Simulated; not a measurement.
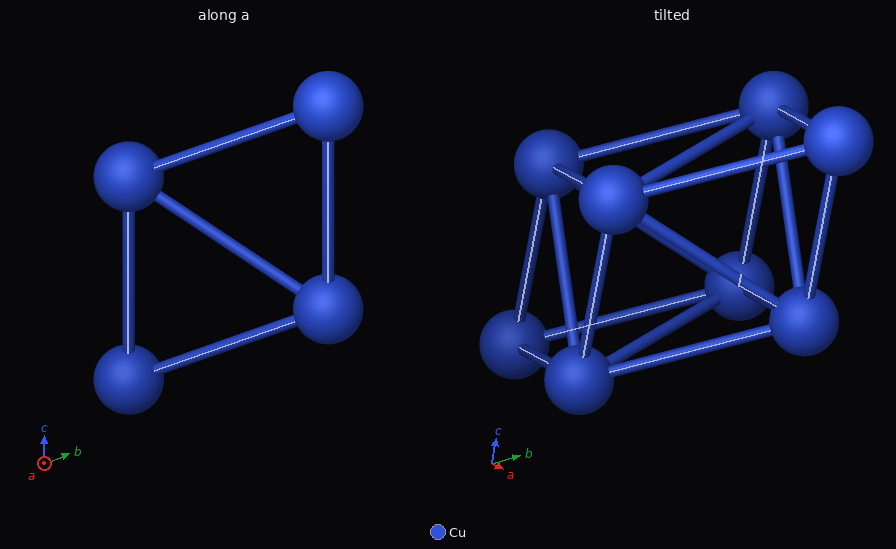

View along the a axis and slightly off an axis, drawn as a ball-and-stick model. The frame is the simulation cell; atoms at its boundary are shown with their periodic copies.

Input used:
```yaml
crystal:
  lattice:
    - [0.0556776878, 1.7816860089, 1.7816860089]
    - [1.8373636967, 0.0, 1.8373636967]
    - [1.7816860089, 1.7816860089, 0.0556776878]
  atoms:
    - { symbol: Cu, position: [0.0, 0.0, 0.0] }
basis:
  ecutwfc: 420
kpoints:
  mp_grid: { grid: [28, 28, 28] }
hamiltonian:
  xc: pbesol
scf:
  occupations: { method: gaussian, width: 0.15 }
output:
  forces: true
  stress: true
  eigenvalues: true
```
Run as:
```sh
dft run input.yaml --threads 1 --pin off --max-ram 2560MiB --backend cpu --events-out ev --progress --plain --runs-dir out
```

All computed values are from the program, DFT PBEsol, scalar-relativistic, plane waves, PAW. Settings: a plane-wave cutoff of 420 eV, k-points on a 28×28×28 grid, Gaussian smearing of 0.15 eV, no spin polarisation.

Question: What is the band gap, if any?

Answer: A metal: bands cross the Fermi level.

Question: Give the pressure and its sign.

Answer: The computed pressure is 0.8 GPa (compressed: it would expand). The stress isn't hydrostatic: its largest component is 5.9 GPa in size.

It goes back to a structure as deposited in the Crystallography Open Database. The cell was then strained or its atoms displaced on purpose. A calculation with the program used it as input.

Timing: the PBEsol single point behind this needed 13 s on one thread of AMD EPYC 9R45 (Zen 5), with a peak memory of 0.83 GiB. The host was shared, so the time is rough. The program was a development build.
